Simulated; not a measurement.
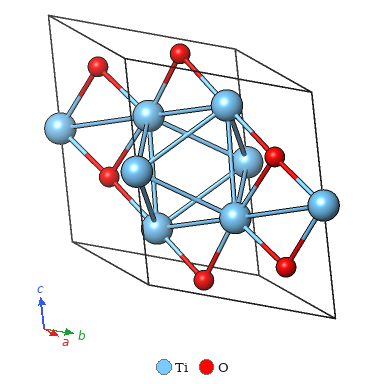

System: a slab cut from TiO (slab content Ti₂₀O₂₀), space group C2/m (No. 12). The picture shows the bulk cell.

Starting cell:
```xyz
10
Lattice="4.6634 -2.0829 0.0082 4.6634 2.0829 0.0082 -1.7512 0.0000 5.5751" Properties=species:S:1:pos:R:3 pbc="T T T"
Ti   -0.8756    0.0000    2.7875
Ti    2.8471    0.0000    0.9717
Ti    4.7285    0.0000    4.6198
Ti    2.0920    0.0000    3.7678
Ti    5.4836    0.0000    1.8237
O     0.9960    0.0000    1.9212
O     6.5796    0.0000    3.6703
O     0.1546    0.0000    4.6385
O     7.4210    0.0000    0.9530
O     4.6634    0.0000    0.0082
```

Computed with an electronic-structure code: spacing and rumpling of the atomic planes of a slab cut from the relaxed bulk cell along the Miller plane (conventional indices), bottom to top, after all atoms relax, plane waves with PAW datasets, Γ-centred k mesh. Level: PBE, no spin polarisation.

space group in which the indices count 12; Miller index h 1; Miller index k 0; Miller index l -1; top plane TiO; bottom plane TiO; planes 12; surface cell (1, 1); slab thickness as cut 10.17 Å; vacuum 15 Å; surface area 39.23 Å²; surface a 4.166 Å; surface b 9.416 Å; surface angle 90 °; slab atoms 40; wave cutoff 420 eV; k mesh 8×4×1; occupations Gaussian; smearing width 0.1 eV; boundary dipole corrected.

Describe the result: the spacing change of each pair of planes. The cases: 1–2; 2–3; 3–4; 4–5; 5–6; 6–7; 7–8; 8–9; 9–10; 10–11; 11–12.

The least value, −0.158 Å, is that of 1–2, and the largest, 0.106 Å, that of 3–4. In rising order: 1–2 (−0.158), 2–3 (−0.063), 11–12 (−0.048), 4–5 (−0.035), 6–7 (−0.015), 7–8 (−0.002), 10–11 (−0.002), 5–6 (0.014), 8–9 (0.015), 9–10 (0.028), 3–4 (0.106), in Å. The spacing to next, in Å, is 0.771 for 1–2, 0.842 for 2–3, 1.035 for 3–4, 0.894 for 4–5, 0.920 for 5–6, 0.913 for 6–7, 0.926 for 7–8, 0.920 for 8–9, 0.957 for 9–10, 0.927 for 10–11 and 0.858 for 11–12. The content of the two planes is TiO and Ti2O2 for 1–2, Ti2O2 and Ti2O2 for 2–3, Ti2O2 and TiO for 3–4, TiO and Ti2O2 for 4–5, Ti2O2 and Ti2O2 for 5–6, Ti2O2 and TiO for 6–7, TiO and Ti2O2 for 7–8, Ti2O2 and Ti2O2 for 8–9, Ti2O2 and TiO for 9–10, TiO and Ti2O2 for 10–11 and Ti2O2 and Ti2O2 for 11–12.

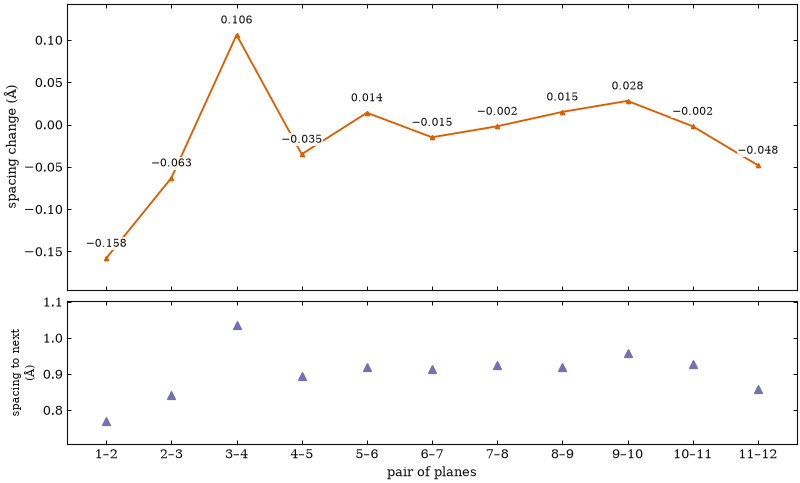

Caveats: coarse k mesh; k mesh lowers the symmetry; no spin polarisation, a magnetic state may lie lower; xc potential rough in thin density.

Wall times: PBE single point (2 runs, 10 to 40 atoms), 9.6 to 91 s each on 4 threads of Intel Xeon 6975P-C (Granite Rapids); PBE cell relaxation (10 atoms), 1.7 min on 2 threads of Intel Xeon Platinum 8488C (Sapphire Rapids); PBE relaxation (40 atoms), 11 min on 4 threads of Intel Xeon 6975P-C (Granite Rapids). Launch command of the longest: `dft run input.yaml --threads 4 --pin off --max-ram 10240MiB --backend cpu --events-out ev --progress --plain --runs-dir out`. The times give a sense of scale, and aren't a controlled comparison. The hosts were shared, and the program was a development build.
